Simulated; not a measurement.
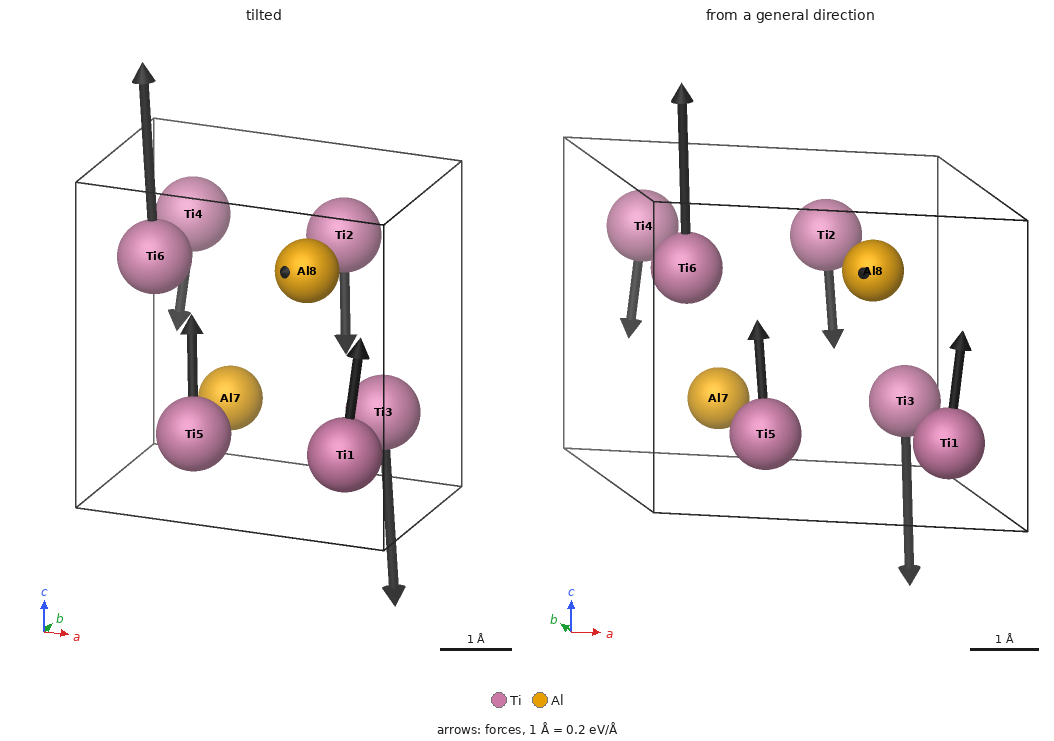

The structure above is drawn in spheres-only style and viewed slightly off an axis and from a general direction. The simulation cell is outlined; an atom on or near a face, edge or corner is repeated at each equivalent position. The arrows are the computed forces on the atoms.

System: Ti₃Al. Setup: unnamed code, DFT PBE, scalar-relativistic, plane waves, PAW; plane waves up to 420 eV, k-point mesh 12×12×8, Gaussian smearing of 0.15 eV, no spin polarisation.

Is this an equilibrium geometry?

Answer. No. The atoms still feel forces of up to about 0.47 eV/Å, far above a usual threshold of 0.01 to 0.03 eV/Å.

Which atom feels the largest force?

Answer. Ti3 and Ti6, about 0.47 eV/Å.

Its origin is a structure as deposited in the Crystallography Open Database. The cell was then strained or its atoms displaced on purpose. A calculation with the program used it as input.

Run time: the PBE single point behind this (8 atoms in its input) took 71 s of wall time on 2 threads of Intel Xeon at 2.7 GHz, with a peak memory of 1.4 GiB. The host was shared with other jobs. The program was a development build.
